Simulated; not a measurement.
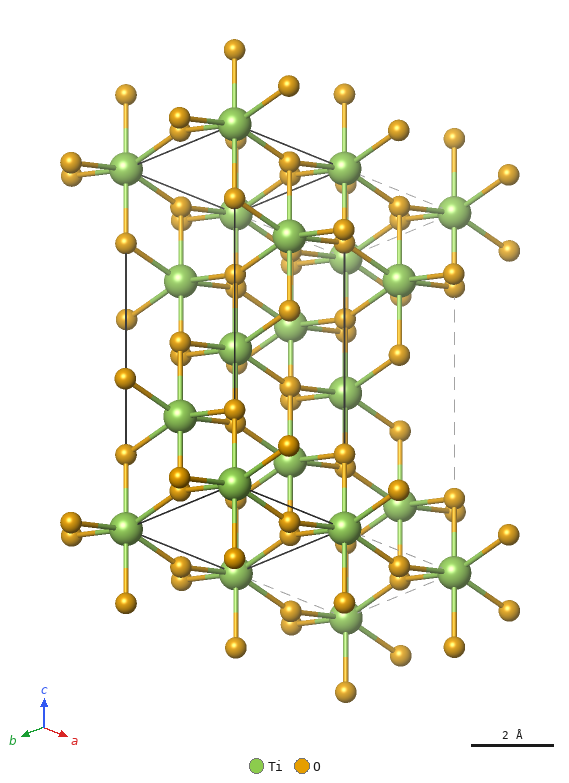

The image is a ball-and-stick drawing of a crystal, viewed from a general direction. One conventional unit cell is drawn solid; the view covers 2×1×1 cells. Some atoms of the next cells are drawn as well.

TiO2, space group I4_1/amd (No. 141), a = 3.80 Å, b = 3.80 Å, c = 9.70 Å, α = 90.00°, β = 90.00°, γ = 90.00°.

Method used: DFT PBE, scalar-relativistic, plane waves, PAW. It ran with a kinetic-energy cutoff of 420 eV, k-points about 0.22 Å⁻¹ apart, Gaussian smearing of 0.02 eV, no spin polarisation.

Question: Is it conducting or gapped at this level?

Answer: A semiconductor at this level, with a gap of 2.16 eV on the k-mesh (the true edges may lie between mesh points, so the gap can be somewhat smaller).

Origin of the cell: a structure listed in the Materials Project. Relaxation method: DFT PBE, scalar-relativistic, plane waves, PAW.

Cost: a run of the PBE cell relaxation behind this (6 atoms in its input) took 3.6 min on 2 threads of Intel Xeon at 2.5 GHz (Skylake/Cascade Lake), with a peak memory of 0.52 GiB. The host was shared, so the time is rough. The program was a development build.
